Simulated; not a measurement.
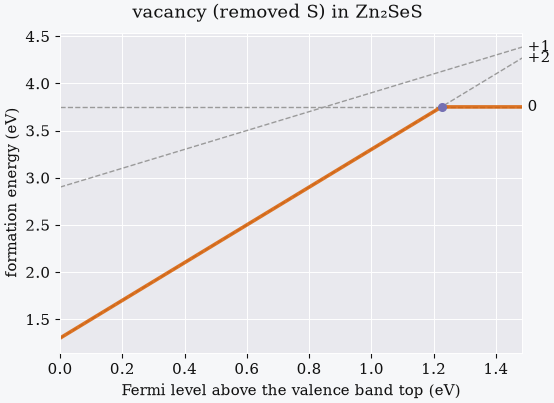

The plot gives the computed formation energy of each charge state against the Fermi level for vacancy (removed S) in Zn₂SeS. The thick line follows the lowest charge state; the axis spans the host's computed gap.

Structure:
```xyz
4
Lattice="3.9503 0.0000 0.0000 0.0000 3.9503 0.0000 0.0000 0.0000 5.5867" Properties=species:S:1:pos:R:3 pbc="T T T"
Zn    1.9751    0.0000    4.2632
Zn    0.0000    1.9751    1.3235
Se    0.0000    0.0000    2.7934
S     1.9751    1.9751    0.0000
```

How it was computed, with an electronic-structure code: charge states of a point defect in a periodic supercell, each relaxed, energies over the elements' standard states with the Fermi level at the host's valence band top, point-charge and potential alignment terms added, no band filling term, levels over that top; plane waves with PAW datasets; energies extrapolated to zero smearing. Level: PBE, allowed.

host atoms in supercell 32; wave cutoff 420 eV; k mesh 3×3×3; occupations Gaussian; smearing width 0.01 eV; k shift (0, 0, 0) (mesh steps); start displacement 0 Å; defect kind vacancy; removed element S; defect place (0.5, 0.5, 0) (fraction of the host cell vector); host gap 1.484 eV; static dielectric xx yy zz (10.12, 10.12, 10.09).

Q: Where do the charge transition levels lie?

A: The stable charge changes at 1.23 eV (+2/0) above the valence band top.

Q: Which charge is stable in p-type, intrinsic and n-type conditions?

A: The lowest state is +2 at the valence band top, +2 at mid-gap and 0 at the conduction band bottom, 1.48 eV higher.

Note: charged cell in a neutralising background; coarse k mesh; fractional moment from partly filled bands; narrow smearing for a metal; odd k mesh can miss points on the zone edge; potential alignment in doubt; small supercell; symmetry that the supercell leaves at the site kept.

Wall time of the runs: PBE single point (32 atoms), 64 s; PBE relaxation (3 runs, 31 atoms), 3.8 to 13 min each. They ran on 4 threads of Arm Neoverse V2. Launch command: `dft run input.yaml --threads 4 --pin off --max-ram 8192MiB --backend cpu --events-out ev --progress --plain --runs-dir out`. Each time covers all that its run computed. The machines were shared, so the times are rough. The program was a development build.
